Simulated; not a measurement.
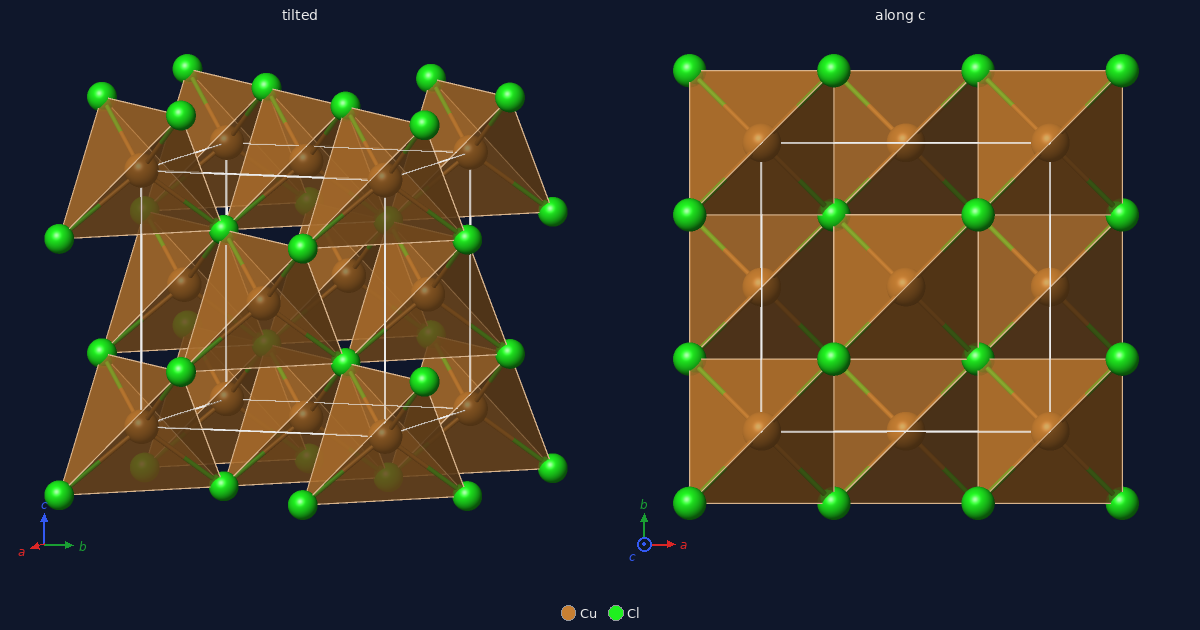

View slightly off an axis and along the c axis, drawn as a polyhedral model. Thin lines show the conventional unit cell, with boundary atoms drawn in all their periodic places. Some atoms of the next cells are drawn as well. Cell: a = 5.420 Å, b = 5.420 Å, c = 5.420 Å, α = 90.00°, β = 90.00°, γ = 90.00°.

The formula is CuCl. The atoms follow space group F-43m (No. 216); the Bravais lattice is face-centred cubic. This arrangement goes by the name zinc blende (sphalerite type). Content of the cell: 4 Cu, 4 Cl (Z = 4). The polyhedra are CuCl4 tetrahedra; they share corners. Cu bonds to four Cl in a tetrahedral arrangement at about 2.3 Å. The Cl atoms are each bonded to four Cu in a tetrahedral arrangement at about 2.3 Å. The bonds build a three-dimensional framework.

The structure was taken from a structure as deposited in the Crystallography Open Database. Earlier steps of the study may have refined or changed the cell and positions. An electronic-structure calculation with the program was run on it.

At this level of theory the cell isn't at rest (stretched, at -7 GPa), so its distances can differ from those at equilibrium, the more so the softer the solid.

Timing: the run behind this (2 atoms in its input) took 41 s on one thread of Arm Neoverse V2, with a peak memory of 0.41 GiB. Command: `dft run input.yaml --threads 1 --pin off --max-ram 3072MiB --backend cpu --events-out ev --progress --plain --runs-dir out`. The host was shared, so the time is rough. The program was a development build.
